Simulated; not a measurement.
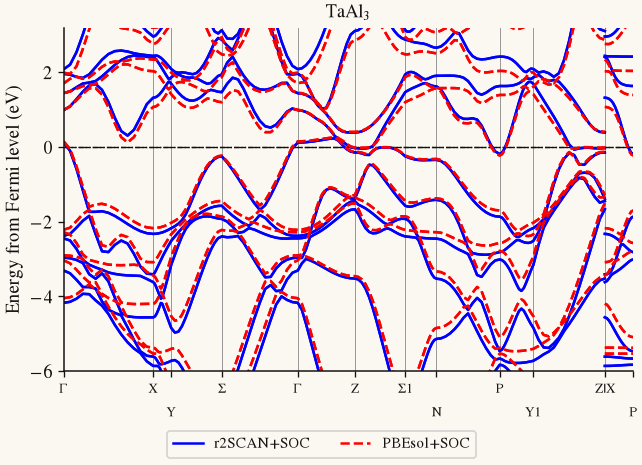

Band structures of TaAl3, space group I4/mmm (No. 139), 4 atoms in the primitive cell (a = 3.841 Å, c = 8.540 Å (tetragonal axes)), by two methods on the same cell. Each is counted from its own Fermi level.

> What changes from one method to the other?

Both give a metal. Levels within 1 eV of the Fermi level in either run differ by 0.05 eV on average and by 0.25 eV at most (between Σ and Γ). Filled levels 1 to 5 eV under it lie 0.18 eV deeper on average in r2SCAN+SOC than in PBEsol+SOC.

Settings. r2SCAN+SOC: built-in PAW, spin-orbit coupling, no magnetisation, 10×10×10 k mesh, 500 eV cutoff, Fermi-Dirac smearing of 0.05 eV. PBEsol+SOC: built-in PAW, spin-orbit coupling, no magnetisation, 10×10×10 k mesh, 420 eV cutoff, Fermi-Dirac smearing of 0.05 eV.

In reduced coordinates of the cell that was run, X is (0, 0, 0.5), Y is (−0.101, 0.101, 0.5), Σ is (−0.301, 0.301, 0.301), Z is (0.5, 0.5, −0.5), Σ1 is (0.301, 0.699, −0.301), N is (0, 0.5, 0), P is (0.25, 0.25, 0.25) and Y1 is (0.5, 0.5, −0.101). The PAW data sets were made with another functional.

Wall times with 4 atoms in the input: PBEsol band structure with spin-orbit coupling, 52 s on 2 threads of Arm Neoverse V1; r2SCAN band structure with spin-orbit coupling, 67 s on 2 threads of Arm Neoverse V2. This isn't a like-for-like benchmark. The hosts were shared with other jobs. The program was a development build.
